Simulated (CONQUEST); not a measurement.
## InPd: density-of-states run

InPd (Pm-3m, 2 atoms in the cell), computed with Kohn-Sham DFT of a periodic cell, BLYP, PseudoDojo NC LDA, no spin polarisation (CONQUEST 1.3).

The structure derives from a Materials Project entry.

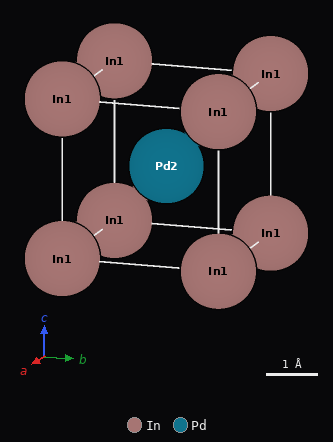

The structure (spheres-only view of the cell of the calculation, seen slightly off an axis; atoms are numbered from 1 in the order of the input).

**Input**
```
IO.Title InPd
IO.Coordinates coords.dat
IO.FractionalAtomicCoords T
IO.Iprint 2
IO.Iprint_init 1
General.NumberOfSpecies 2
General.PseudopotentialType hamann
General.FunctionalType -106131
General.DifferentFunctional T
AtomMove.TypeOfRun static
AtomMove.FullStress T
Grid.GridCutoff 120
DM.SolutionMethod diagon
Diag.MPMesh T
Diag.GammaCentred T
Diag.MPMeshX 5
Diag.MPMeshY 5
Diag.MPMeshZ 5
Diag.kT 0.00367493
minE.SCTolerance 1e-6
SC.MaxIters 100
IO.AtomChargeOutput T
IO.writeDOS T
IO.write_proj_DOS T
IO.DumpChargeDensity T
IO.DumpTotPot T
%block ChemicalSpeciesLabel
1 114.820 In
2 106.420 Pd
%endblock
```

Launched with:
```bash
Conquest, then PostProcessCQ with the Process lines added to Conquest_input
```

**Log**
```
Simulation cell dimensions:     6.1830 a0 x     6.1830 a0 x     6.1830 a0

      Atomic coordinates (a0)
         Atom         X         Y         Z  Species
            1    0.0000    0.0000    0.0000        1
            2    3.0915    3.0915    3.0915        2

WARNING: matrix size is a prime number      19

WARNING: prime: set block_size_c = block_size_r = 1

         Monkhorst-Pack mesh:   5 x   5 x   5 gamma-centred
        This calculation includes non-local pseudopotentials,
         with a maximum core radius of      8.31263461

    Job title: InPd
    Job to be run: static calculation

    Ground state search:
      Support functions represented with PAO basis
      1:1 PAO to SF mapping
      Non-spin-polarised electrons
      Solving for the K matrix using diagonalisation
      Using Fermi-Dirac smearing

    Integration grid size:     32 x   32 x   32

    Integration grid spacing:  0.193 a0 x 0.193 a0 x 0.193 a0

    Number of species:  2
    --------------------------------------------------------
    |   #  mass (au)  Charge (e)  SF Rad (a0)  NSF  Label  |
    --------------------------------------------------------
    |   1    114.820      13.000        8.695    9  In     |
    |   2    106.420      18.000        7.729   10  Pd     |
    --------------------------------------------------------
          SCF tolerance:                 0.00000100
          SCF iterations:               100

    LibXC version:  6. 2. 2
    Using the GGA functional Becke 88
    Using the GGA functional Lee, Yang & Parr

           radial cut-off to be used is taken to be max PAO cut-off radius for this species:    8.312635

           greatest ang. mom. for making density from PAOs:  2

           radial cut-off to be used is taken to be max PAO cut-off radius for this species:    7.404048

           greatest ang. mom. for making density from PAOs:  2
    Minimum blocs/proc is      512. Maximum blocs/proc is      512
    set_atom_dens: In set_atomic_density, electrons :      31.000000000000
 matrix_size & matrix_size_padH =           19          19

    Screened ion int: energy:    -160.678819442657 Ha

    new_SC_potl: Starting.  Tolerance:  0.10000E-05

    PulayMixSC: Starting Pulay mixing, A_up =  0.500 A_dn =  0.500
    PulayMixSC: Spin non-polarised calculation.
          Harris-Foulkes Energy            :      -201.336955879572315 Ha
          GroundState Energy (E-(1/2)TS)   :      -201.337211861359805 Ha
          Free Energy (E-TS)               :      -201.337467843147323 Ha
          DFT Total Energy                 :      -201.324122435537589 Ha
          Total number of electrons        :        30.999999999999954
    PulayMixSC: Pulay iteration     1 residual:              0.15981E-02
          Harris-Foulkes Energy            :      -201.332575147176755 Ha
          GroundState Energy (E-(1/2)TS)   :      -201.332959144719950 Ha
          Free Energy (E-TS)               :      -201.333343142263118 Ha
          DFT Total Energy                 :      -201.330355938501469 Ha
          Total number of electrons        :        31.000014172844271
    PulayMixSC: Pulay iteration     2 residual:              0.83418E-03
          Harris-Foulkes Energy            :      -201.331926899059852 Ha
          GroundState Energy (E-(1/2)TS)   :      -201.332258091584464 Ha
          Free Energy (E-TS)               :      -201.332589284109105 Ha
          DFT Total Energy                 :      -201.331865473775736 Ha
          Total number of electrons        :        31.000020375931960
    PulayMixSC: Pulay iteration     3 residual:              0.34088E-03
          Harris-Foulkes Energy            :      -201.331874332243814 Ha
          GroundState Energy (E-(1/2)TS)   :      -201.332214355951351 Ha
          Free Energy (E-TS)               :      -201.332554379658887 Ha
          DFT Total Energy                 :      -201.331870589671695 Ha
          Total number of electrons        :        31.000031504363040
    PulayMixSC: Pulay iteration     4 residual:              0.20617E-04
          Harris-Foulkes Energy            :      -201.331878993989534 Ha
          GroundState Energy (E-(1/2)TS)   :      -201.332216072200083 Ha
          Free Energy (E-TS)               :      -201.332553150410632 Ha
          DFT Total Energy                 :      -201.331877768580966 Ha
          Total number of electrons        :        31.000030806685110
    PulayMixSC: Pulay iteration     5 residual:              0.14252E-04
          Harris-Foulkes Energy            :      -201.331876060414800 Ha
          GroundState Energy (E-(1/2)TS)   :      -201.332214241740331 Ha
          Free Energy (E-TS)               :      -201.332552423065863 Ha
          DFT Total Energy                 :      -201.331876060402919 Ha
          Total number of electrons        :        31.000030312723148
    PulayMixSC: Pulay iteration     6 residual:              0.75737E-07
    PulayMixSC: Reached SCF tolerance of  0.75737E-07 after      6 iterations
      | Number of electrons      =        31.000030
      |* band energy as 2Tr[K.H] =       -28.799174078191150 Ha
      |  screened ion-ion energy =      -160.678819442657243 Ha
      |  Ha correction           =        -0.157020988329274 Ha
      |  XC correction           =       -11.696861930269915 Ha
      | GS Energy as E-(1/2)TS   =      -201.332214241740331 Ha
      | Free Energy as E-TS      =      -201.332552423065863 Ha
      |* Harris-Foulkes energy   =      -201.331876060414800 Ha
      |* DFT total energy        =      -201.331876060402919 Ha
      |  estimated accuracy      =        -0.000000000011880 Ha
    get_E_and_F: Change in energy during last step of electronic optimisation:  0.29336E-05

    BIBLIOGRAPHY: Please consider citing the following references in the conquest.bib file

    CONQUEST:         Bowler2002pt, Miyazaki2004, Nakata2020
    Basis:            Bowler2019
    DM:               Bowler:2006xr
    Pseudopotentials: Hamann2013, Bowler2019
    XC references from LibXC:
      C. Lee, W. Yang, and R. G. Parr.,  Phys. Rev. B 37, 785 (1988)

    Warnings written to file Conquest_warnings; please check
```

**File coords.dat**
```
    6.1829661455     0.0000000000     0.0000000000
    0.0000000000     6.1829661455     0.0000000000
    0.0000000000     0.0000000000     6.1829661455
2
  0.0000000000   0.0000000000   0.0000000000 1 T T T
  0.5000000000   0.5000000000   0.5000000000 2 T T T
```

**File PostProcessCQ.log**
```
CONQUEST charge density conversion and STM image simulation

D. R. Bowler (UCL) and A. Nakata (NIMS)

  Creating projected density of states (pDOS); also generating DOS

  Calculating density of states (DOS)
    Reading k-points from eigenvalues file, not setting from input file
    Fermi level:     -0.14090 Ha   (=    -3.834 eV)
  Reading bands between   -0.100E+13Ha and    0.100E+13Ha
  Bands     1 to    19 were written out by CONQUEST
  DOS lower limit set by user:     -0.74090 Ha
  DOS upper limit set by user:      0.25910 Ha
  Sigma set by user:     0.002000 Ha
  Dividing DOS into   301 bins of width     0.003387 Ha
 iDOS_low is    4.0000000000000027
  DOS between      -0.749 Ha and Ef integrates to       22.998 electrons
  DOS between      -0.749 Ha and       0.267 Ha integrates to       29.467 electrons

  Calculating projected density of states (DOS)
    Resolving in l
    Producing pDOS for all atoms in cell
  Opening block file: hilbert_make_blk.dat
  Original run on        1 processors
  Results of integrating pDOS between      -0.749 and       0.267 Ha (electrons per atom).
       Atom       Total        l=0        l=1        l=2
          1      13.246      1.328      1.944      9.974
          2       9.752      0.496      0.009      9.246
  Integrated pDOS:      22.998 electrons
```

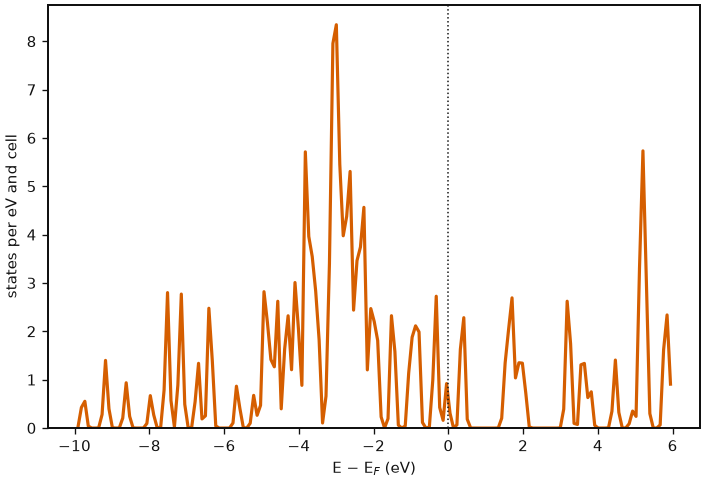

Density of states from the levels on the mesh of the run, whose fine structure reflects that mesh, with energies from the Fermi level of the run. At the top of the window the curve may fall because the computed bands end.

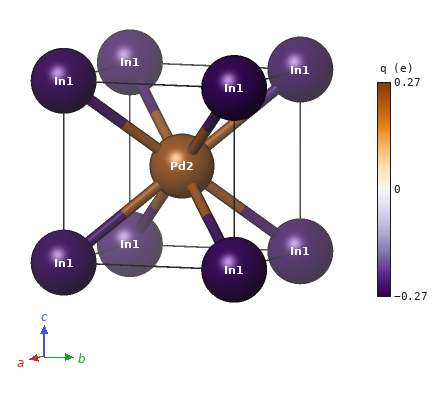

Mulliken charges, as the colour of each atom (ball-and-stick view of the cell of the calculation, seen slightly off an axis; atoms are numbered from 1 in the order of the input). By element: In −0.26 and Pd +0.26 e.

**Key numbers**

```tsv
quantity	value
outcome	converged
space group (tolerance 0.01 Å)	Pm-3m (221)
electrons treated	31
free energy	−5478.5378 eV
Fermi energy of the self-consistent step	−3.834 eV
gap on the k-point mesh	none (metallic)
hardware	1 thread of Intel Xeon (Granite Rapids), 16 GiB of memory available, shared host
wall time	7.8 s
peak memory	0.22 GiB
```

**Notes**

Further notes kept with the run: read_and_write: Functional in input file differs to pseudopotential but proceeding: -106131 -1012; readDiagInfo: matrix size is a prime number 19; readDiagInfo: prime: set block_size_c = block_size_r = 1. Points of doubt noted for this run: potential of other functional; small atomic basis.
